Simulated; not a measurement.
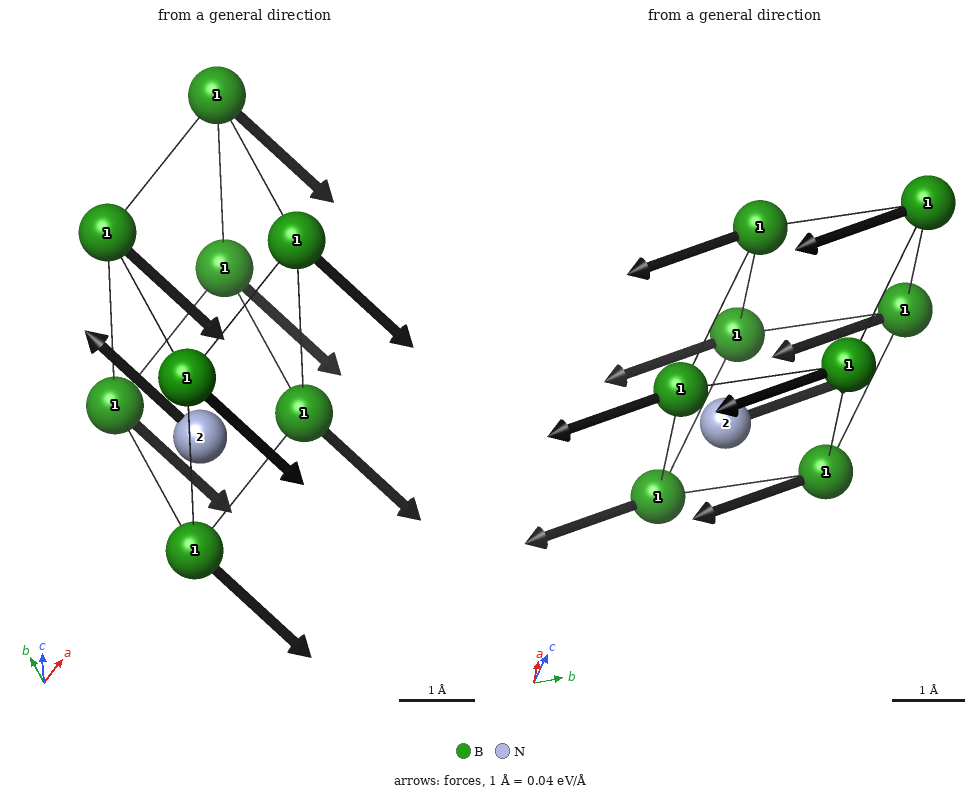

View from two general directions, drawn as a spheres-only model. The lines enclose the cell (the run's own, in a reduced setting); boundary atoms appear with their images. The arrows are the computed forces on the atoms.

System: BN. Level of theory and settings: DFT PBE, scalar-relativistic, plane waves, PAW, an energy cutoff of 420 eV, k-points about 0.25 Å⁻¹ apart, Gaussian smearing of 0.05 eV, no spin polarisation.

> Are the atoms in equilibrium?

No. The atoms still feel forces of up to about 0.072 eV/Å, above a usual threshold of 0.01 to 0.03 eV/Å.

> Identify the atom with the maximum force.

B1 and N2, about 0.072 eV/Å.

Starting structure: a structure listed in the Materials Project. The cell was then strained or its atoms displaced on purpose. The program was used for an electronic-structure calculation on it.

Cost: the PBE single point behind this (2 atoms in its input) took 4.2 s (wall time) on one thread of Arm Neoverse V2, with a peak memory of 0.3 GiB. The host was shared with other jobs. The program was a development build.
